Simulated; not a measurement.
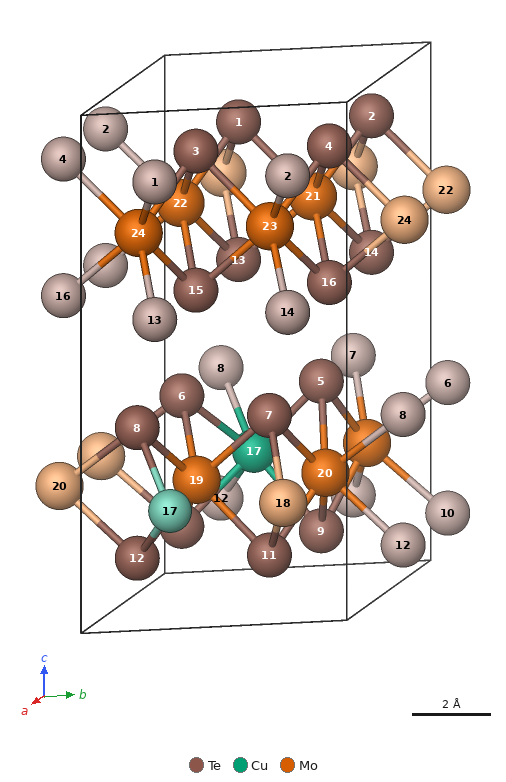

Figure 1. The structure as given in the input (ball-and-stick view of the cell of the calculation, seen slightly off an axis; neighbours outside the cell are drawn fainter; atoms are numbered from 1 in the order of the input). An atom can appear more than once, as a periodic image. Near neighbours in the periodic cell (some may lie outside the picture): Te has 3 Mo at 2.70 to 2.72 Å; Te has 1 Cu at 2.69 to 2.77 Å and 2 Mo at 2.72 to 2.75 Å; Cu has 6 Te at 2.69 to 2.77 Å; Mo has 6 Te at 2.70 to 2.75 Å.

**CuMo7Te16 (charge +1): single-point calculation (part 1 of 3)**

CuMo7Te16 (defect cell, 24 atoms in the cell, total charge +1), computed with DFT, PBE, dispersion d3bj, plane waves, PAW, spin-polarised.

The structure derives from a Materials Project entry. Figures and captions count atoms from 1; the log counts them from 0 in places.

### Output
```
Engine: dft, x86_64-unknown-linux-gnu
Pseudopotentials: kind: paw
Pseudopotential: Te, paw, valence charge 16, recommended cutoff 420 eV (normal), Te.paw
Pseudopotential: Cu, paw, valence charge 19, recommended cutoff 420 eV (normal), Cu.paw
Pseudopotential: Mo, paw, valence charge 14, recommended cutoff 420 eV (normal), Mo.paw
Functional definition: PBE
  parameter kappa = 0.804
  parameter beta = 0.06672455060314922
  exchange = pbe_x(kappa = kappa, mu = beta*pi^2/3)
  correlation = pbe_c(beta = beta)
Crystal: 24 atoms, lattice volume = 580.449 Å³
Basis set: ecut = 420 eV, 11367 PW (Γ), exchange–correlation on 96×96×192 points (8 copies of the dense FFT grid, shifted against one another)
Bands: 225, of which v1, the nominal top of the filled ones, is band 186 counted from 1 (185 counted from 0)
Symmetry: 1 space group operations
k-points: 9 of 18 (time reversal used)
Non-local potential: Te, projectors of the file, l = 0: 2, l = 1: 2, l = 2: 2, l = 3: 2
Non-local potential: Cu, projectors of the file, l = 0: 3, l = 1: 2, l = 2: 3, l = 3: 1
Non-local potential: Mo, projectors of the file, l = 0: 3, l = 1: 2, l = 2: 2, l = 3: 1
PAW form: soft (Blöchl's): semilocal exchange-correlation on the pseudo side does not see the compensation charge
PAW one-centre angular grid: Te, 590 points (default); XC on 64 Gauss nodes
PAW one-centre angular grid: Cu, 590 points (default); XC on 64 Gauss nodes
PAW one-centre angular grid: Mo, 590 points (default); XC on 64 Gauss nodes
Initial density: superposition of atomic densities (chi_scale 0.1, normalization cell)
Starting moments: Σ|m| = 2 μB on 1 of 24 sites
Initial wavefunctions: pseudopotential atomic-orbital guess
Functional: x = pbe(κ = 0.804, μ = 0.2195149727645171), c = pbe(β = 0.06672455060314922)
SCF iter   1: F=—  HF=-153030.299687 eV  |F-HF|=—  |Δ(HF+E_count)|=         —  Δρ=5.45e-2 (↑5.45e-2 ↓3.07e-2)  dr2=4.12e1  dr2_m=1.12e0  M=1.556 μB ∫|m|=1.770 μB  β_m=0.30  ethr=3.10e-3  ⟨swp⟩=6.0  Hψ=14650  notcnv=0  defer=42
preconditioner: auto → Resta (q_TF=auto, 2.533 Å⁻¹)  ε∞=7.1  [insulator: Δε(μ)=0.063 eV  Ē_g=7.572 eV  σ=0.010 eV  W_gap=1.00  n_scr=160 (ndim 8)  ℏωp=18.8 eV  f_vac=0.003  D(μ)=0.00/eV (n_scr^D=0)  ε∞_Penn≈7.1]
spin=Collinear: Resta preconditioning applied to the charge; magnetization (m = ρ↑ − ρ↓) channel mixes plain (no charge-response kernel on spin).
SCF iter   2: F=—  HF=-153029.328747 eV  |F-HF|=—  |Δ(HF+E_count)|=   9.71e-1  Δρ=5.86e-2 (↑1.80e-2 ↓5.86e-2)  dr2=1.53e1  dr2_m=6.13e0  M=0.222 μB ∫|m|=0.332 μB  β_m=0.30  ethr=3.10e-3  ⟨swp⟩=3.0  Hψ=9180  notcnv=0  defer=619
SCF iter   3: F=—  HF=-153026.628579 eV  |F-HF|=—  |Δ(HF+E_count)|=    2.70e0  Δρ=2.60e-2 (↑2.22e-2 ↓2.60e-2)  dr2=4.73e0  dr2_m=2.54e0  M=0.222 μB ∫|m|=0.452 μB  β_m=0.30  ethr=3.10e-3  ⟨swp⟩=3.1  Hψ=7593  notcnv=0  defer=612
SCF iter   4: F=—  HF=-153026.019314 eV  |F-HF|=—  |Δ(HF+E_count)|=   6.09e-1  Δρ=2.59e-2 (↑2.59e-2 ↓4.87e-3)  dr2=3.22e0  dr2_m=1.03e0  M=0.222 μB ∫|m|=0.528 μB  β_m=0.30  ethr=1.27e-3  ⟨swp⟩=3.0  Hψ=8216  notcnv=0  defer=578
SCF iter   5: F=—  HF=-153025.854923 eV  |F-HF|=—  |Δ(HF+E_count)|=   1.64e-1  Δρ=2.15e-2 (↑5.97e-3 ↓2.15e-2)  dr2=1.38e0  dr2_m=9.62e-1  M=0.222 μB ∫|m|=0.354 μB  β_m=0.30  ethr=8.65e-4  ⟨swp⟩=2.7  Hψ=7549  notcnv=0  defer=605
SCF iter   6: F=—  HF=-153025.765839 eV  |F-HF|=—  |Δ(HF+E_count)|=   8.91e-2  Δρ=1.37e-2 (↑5.90e-3 ↓1.37e-2)  dr2=3.45e-1  dr2_m=5.00e-1  M=0.221 μB ∫|m|=0.350 μB  β_m=0.30  ethr=3.71e-4  ⟨swp⟩=2.1  Hψ=5177  notcnv=0  defer=610
SCF iter   7: F=—  HF=-153025.761881 eV  |F-HF|=—  |Δ(HF+E_count)|=   3.96e-3  Δρ=8.13e-3 (↑8.13e-3 ↓5.82e-3)  dr2=3.66e-2  dr2_m=2.55e-1  M=0.222 μB ∫|m|=0.350 μB  β_m=0.30  ethr=9.27e-5  ⟨swp⟩=3.0  Hψ=7332  notcnv=0  defer=604
SCF iter   8: F=—  HF=-153025.770662 eV  |F-HF|=—  |Δ(HF+E_count)|=   8.78e-3  Δρ=5.42e-3 (↑5.42e-3 ↓5.24e-3)  dr2=3.94e-3  dr2_m=1.50e-1  M=0.222 μB ∫|m|=0.333 μB  β_m=0.30  ethr=9.84e-6  ⟨swp⟩=2.4  Hψ=7602  notcnv=0  defer=604
Mixer restart at iter 8: flushing history
spin-set hold released at iteration 8 (site moments contracting): the magnetisation degrees of freedom join the quasi-Newton model from the next iteration; the mixer history was flushed
SCF iter   9: F=—  HF=-153025.779365 eV  |F-HF|=—  |Δ(HF+E_count)|=   8.70e-3  Δρ=4.09e-3 (↑4.09e-3 ↓4.00e-3)  dr2=2.20e-3  dr2_m=8.67e-2  M=0.222 μB ∫|m|=0.323 μB  β_m=0.65  ethr=1.06e-6  ⟨swp⟩=2.0  Hψ=6960  notcnv=0  defer=604
SCF iter  10: F=—  HF=-153025.795288 eV  |F-HF|=—  |Δ(HF+E_count)|=   1.59e-2  Δρ=9.15e-4 (↑9.15e-4 ↓7.68e-4)  dr2=4.30e-2  dr2_m=6.15e-5  M=0.222 μB ∫|m|=0.296 μB  β_m=0.45  ethr=5.92e-7  ⟨swp⟩=3.4  Hψ=7330  notcnv=0  defer=604
SCF iter  11: F=—  HF=-153025.792062 eV  |F-HF|=—  |Δ(HF+E_count)|=   3.23e-3  Δρ=1.16e-4 (↑1.00e-4 ↓1.16e-4)  dr2=4.15e-4  dr2_m=2.77e-5  M=0.222 μB ∫|m|=0.295 μB  β_m=0.58  ethr=5.92e-7  ⟨swp⟩=3.1  Hψ=6934  notcnv=0  defer=604
SCF iter  12: F=—  HF=-153025.792165 eV  |F-HF|=—  |Δ(HF+E_count)|=   1.03e-4  Δρ=1.10e-4 (↑1.10e-4 ↓9.09e-5)  dr2=4.86e-4  dr2_m=1.06e-5  M=0.222 μB ∫|m|=0.297 μB  β_m=0.60  ethr=1.12e-7  ⟨swp⟩=2.0  Hψ=5637  notcnv=0  defer=604
SCF iter  13: F=—  HF=-153025.792182 eV  |F-HF|=—  |Δ(HF+E_count)|=   1.65e-5  Δρ=5.50e-5 (↑4.80e-5 ↓5.50e-5)  dr2=9.82e-5  dr2_m=5.13e-6  M=0.222 μB ∫|m|=0.298 μB  β_m=0.70  ethr=1.12e-7  ⟨swp⟩=2.0  Hψ=4421  notcnv=0  defer=604
SCF iter  14: F=—  HF=-153025.792712 eV  |F-HF|=—  |Δ(HF+E_count)|=   5.31e-4  Δρ=5.34e-5 (↑4.58e-5 ↓5.34e-5)  dr2=1.21e-4  dr2_m=2.27e-6  M=0.222 μB ∫|m|=0.299 μB  β_m=0.70  ethr=2.64e-8  ⟨swp⟩=2.0  Hψ=4983  notcnv=0  defer=604
SCF iter  15: F=—  HF=-153025.792716 eV  |F-HF|=—  |Δ(HF+E_count)|=   4.00e-6  Δρ=2.92e-5 (↑2.61e-5 ↓2.92e-5)  dr2=2.81e-5  dr2_m=1.07e-6  M=0.222 μB ∫|m|=0.301 μB  β_m=0.66  ethr=2.64e-8  ⟨swp⟩=2.0  Hψ=4445  notcnv=0  defer=604
SCF iter  16: F=—  HF=-153025.792722 eV  |F-HF|=—  |Δ(HF+E_count)|=   5.28e-6  Δρ=2.35e-5 (↑2.34e-5 ↓2.35e-5)  dr2=1.59e-5  dr2_m=4.31e-7  M=0.222 μB ∫|m|=0.302 μB  β_m=0.53  ethr=7.56e-9  ⟨swp⟩=2.0  Hψ=6785  notcnv=0  defer=604
SCF iter  17: F=—  HF=-153025.792722 eV  |F-HF|=—  |Δ(HF+E_count)|=   2.57e-7  Δρ=9.32e-6 (↑7.76e-6 ↓9.32e-6)  dr2=1.87e-6  dr2_m=2.39e-7  M=0.222 μB ∫|m|=0.302 μB  β_m=0.71  ethr=4.28e-9  ⟨swp⟩=2.0  Hψ=6780  notcnv=0  defer=604
SCF iter  18: F=—  HF=-153025.792723 eV  |F-HF|=—  |Δ(HF+E_count)|=   8.62e-7  Δρ=1.03e-5 (↑1.03e-5 ↓7.23e-6)  dr2=3.21e-6  dr2_m=1.46e-7  M=0.222 μB ∫|m|=0.303 μB  β_m=0.71  ethr=5.03e-10  ⟨swp⟩=2.0  Hψ=4654  notcnv=0  defer=604
SCF iter  19: F=—  HF=-153025.792723 eV  |F-HF|=—  |Δ(HF+E_count)|=   8.47e-8  Δρ=6.33e-6 (↑2.93e-6 ↓6.33e-6)  dr2=9.37e-7  dr2_m=6.20e-8  M=0.222 μB ∫|m|=0.304 μB  β_m=0.65  ethr=5.03e-10  ⟨swp⟩=2.0  Hψ=6796  notcnv=0  defer=604
SCF iter  20: F=—  HF=-153025.792723 eV  |F-HF|=—  |Δ(HF+E_count)|=   9.98e-9  Δρ=4.30e-6 (↑4.30e-6 ↓2.32e-6)  dr2=2.54e-7  dr2_m=4.31e-8  M=0.222 μB ∫|m|=0.304 μB  β_m=0.67  ethr=2.52e-10  ⟨swp⟩=2.0  Hψ=4770  notcnv=0  defer=604
SCF iter  21: F=—  HF=-153025.792723 eV  |F-HF|=—  |Δ(HF+E_count)|=   5.40e-8  Δρ=3.07e-6 (↑3.07e-6 ↓2.91e-6)  dr2=1.10e-7  dr2_m=2.04e-8  M=0.222 μB ∫|m|=0.304 μB  β_m=0.72  ethr=2.69e-11  ⟨swp⟩=12.8  Hψ=20278  notcnv=0
SCF iter  22: F=—  HF=-153025.792723 eV  |F-HF|=—  |Δ(HF+E_count)|=   5.72e-8  Δρ=3.92e-6 (↑3.92e-6 ↓1.90e-6)  dr2=5.29e-7  dr2_m=8.88e-9  M=0.222 μB ∫|m|=0.304 μB  β_m=0.51  ethr=2.69e-11  ⟨swp⟩=3.5  Hψ=10829  notcnv=0  recentre
SCF iter  23: F=—  HF=-153025.792723 eV  |F-HF|=—  |Δ(HF+E_count)|=   2.38e-8  Δρ=1.51e-6 (↑1.16e-6 ↓1.51e-6)  dr2=6.52e-8  dr2_m=4.68e-9  M=0.222 μB ∫|m|=0.304 μB  β_m=0.43  ethr=2.69e-11  ⟨swp⟩=2.0  Hψ=10245  notcnv=0
SCF iter  24: F=—  HF=-153025.792723 eV  |F-HF|=—  |Δ(HF+E_count)|=   4.51e-9  Δρ=6.98e-7 (↑5.97e-7 ↓6.98e-7)  dr2=8.12e-9  dr2_m=1.10e-9  M=0.222 μB ∫|m|=0.304 μB  β_m=0.45  ethr=1.75e-11  ⟨swp⟩=3.0  Hψ=9932  notcnv=0
SCF iter  25: F=—  HF=-153025.792723 eV  |F-HF|=—  |Δ(HF+E_count)|=   2.62e-9  Δρ=4.39e-7 (↑4.39e-7 ↓3.13e-7)  dr2=2.36e-9  dr2_m=3.87e-10  M=0.222 μB ∫|m|=0.304 μB  β_m=0.73  ethr=2.18e-12  ⟨swp⟩=2.0  Hψ=7470  notcnv=0
SCF iter  26: F=-153025.792723 eV  HF=-153025.792723 eV  |F-HF|=2.36e-9  |Δ(HF+E_count)|=   2.88e-9  Δρ=3.78e-7 (↑3.78e-7 ↓3.07e-7)  dr2=2.52e-9  dr2_m=5.46e-11  M=0.222 μB ∫|m|=0.304 μB  ethr=1.00e-12  ⟨swp⟩=2.0  Hψ=7470  notcnv=0
SCF 1 converged in 26 iterations: F = -153025.792723 eV  dr2 = 2.52e-9
  greatest PAW one-centre occupation: 1.000 electrons in one spin orbital (limit 2), on the Cu atom at site 16 (counted from 0), in its partial waves of l = 0
```

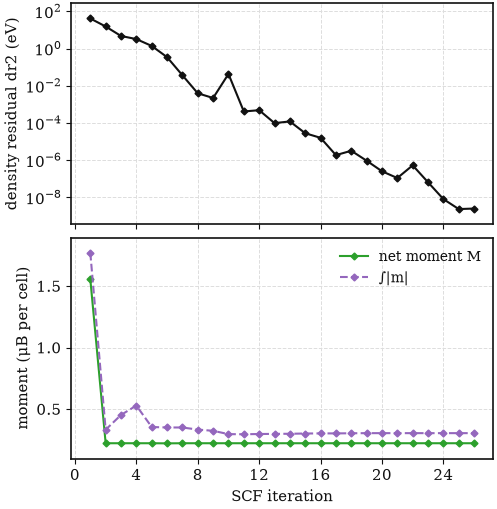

Figure 2. Convergence of the self-consistent field: density residual dr2 and magnetic moment against the SCF iteration. The residual falls unevenly and jumps up by a factor of two or more 2 times on the way down. The net moment goes from 1.6 to 0.2 μB per cell.

```
SCF converged after 26 iterations
Magnetization: 0.2221 μB (186.1111 up, 185.8889 down)
Absolute magnetization: 0.3075 μB (∫|ρ↑−ρ↓|, with the PAW one-centre terms)
Spin contamination: 0.0021 ħ² per cell (⟨S²⟩ above its minimum at these occupations)
Per-site moments (μB) at R_I (Å): [(0.0010874233777701092, 1.1191662327674339), (-0.0004782219914176512, 1.1202571380265534), (-0.0006651082366625964, 1.1207503301926072), (-0.0004784267957965463, 1.1202824092721073), (0.011547938155772184, 1.10973575048317), (-0.0024132614469087777, 1.1256517867597287), (-0.0008549534759097326, 1.1131206262276767), (-0.0024019513370190093, 1.1255822631127994), (0.011505421265936877, 1.1096742725638742), (-0.002393010596863506, 1.1256852230416516), (-0.000852197099609344, 1.1131408219954664), (-0.0024019207113381976, 1.1256632643955164), (0.0010899421943480188, 1.1191541576400845), (-0.0004817854281483657, 1.1202726916619765), (-0.0006713078435145062, 1.1207291661933934), (-0.00047982237823402404, 1.1202560416786513), (0.0033764796156500877, 1.1096742725638742), (0.011251940932097814, 1.1204231125135946), (0.0821902658509154, 1.1131206262276767), (0.011272029850408124, 1.1204132887255234), (0.0009585563263391148, 1.1191541576400845), (0.007106974742777076, 1.120286837101123), (0.02178900350627487, 1.1202560416786513), (0.007091751694481456, 1.1202794636828517)]
Free energy (F): -153025.792723 eV
Harris-Foulkes:  -153025.792723 eV  (|F-HF|=2.36e-9)
Internal energy: -153025.792683 eV  (E = F + TS)
E sigma→0 (E₀):  -153025.792703 eV
Entropy (-TS):   -0.000040 eV (-0.002 meV/atom)
Fermi energy:    12.922750 eV
--- Per-component energies (eV) ---
  E_band       = -4753.577786
  E_kinetic    = 6281.590713
  E_local      = -32547.128939  (includes V_loc(G=0)·N_el)
  E_nonlocal   = -3564.866680
  E_hartree    = 18004.283573
  E_xc         = -3359.652724
  E_vxc        = -3381.953924  (∫ρ·V_xc dr)
  E_paw        = -98676.653996  (= ΣΔE_a)
  E_vpaw       = -7549.787605  (= ΣTr[D̂ρ^β])
  E_aug_tail   = -0.002221  (compensation charges beyond the density's cutoff)
  E_ewald      = -39150.287571
  E_disp       = -13.074838  (pairwise vdW)
  E_smearing   = -0.000040  (= −TS)
  E_closure    = 0.000000  (closes the sum)
  E_deformation_potential = 18.497073  (in the stress; not in F)
  Σ components = -153025.792723   (vs F -153025.792723, Δ=0.00e0)
--- Forces (eV/Å), atoms counted from 1 ---
  atom   1  Te    -0.00006177     0.00006363     0.00048979
  atom   2  Te     0.00011017    -0.00001965    -0.00016780
  atom   3  Te     0.00049813    -0.00032842    -0.00031189
  atom   4  Te     0.00005211    -0.00013589    -0.00005596
  atom   5  Te    -0.00234678     0.00074521    -0.00203400
  atom   6  Te     0.00222927    -0.00070615    -0.00076669
  atom   7  Te    -0.00002335     0.00026518     0.00015637
  atom   8  Te     0.00293359    -0.00076772    -0.00051901
  atom   9  Te    -0.00190909     0.00107716     0.00279894
  atom  10  Te     0.00212137    -0.00114985    -0.00010883
  atom  11  Te     0.00021745     0.00107632    -0.00014493
  atom  12  Te     0.00283808    -0.00108294     0.00090806
  atom  13  Te     0.00005032     0.00022847    -0.00049802
  atom  14  Te     0.00000086    -0.00022450    -0.00004788
  atom  15  Te     0.00053300    -0.00030913     0.00025240
  atom  16  Te     0.00014864    -0.00014917     0.00002521
  atom  17  Cu     0.00137152    -0.00237682    -0.00048697
  atom  18  Mo    -0.00564888     0.00245596     0.00128327
  atom  19  Mo     0.00064761    -0.00154305     0.00045230
  atom  20  Mo    -0.00287823     0.00298672    -0.00101933
  atom  21  Mo    -0.00025286    -0.00002078    -0.00013756
  atom  22  Mo    -0.00049947     0.00032383     0.00004341
  atom  23  Mo    -0.00000423    -0.00035214    -0.00012634
  atom  24  Mo    -0.00012395    -0.00005841     0.00001496
  max |Σ_I F_I| component: 3.51e-6 eV/Å
--- Band table (eV; the first three rows and the last of 18) ---
```

The run behind this (24 atoms in its input) took 1.7 min (wall time) on 4 threads of Intel Xeon 6975P-C (Granite Rapids), with a peak memory of 3.5 GiB. Command: `dft run input.yaml --threads 4 --pin off --max-ram 10240MiB --backend cpu --events-out ev --progress --plain --runs-dir out`. The host was shared, so the time is rough. The program was a development build.
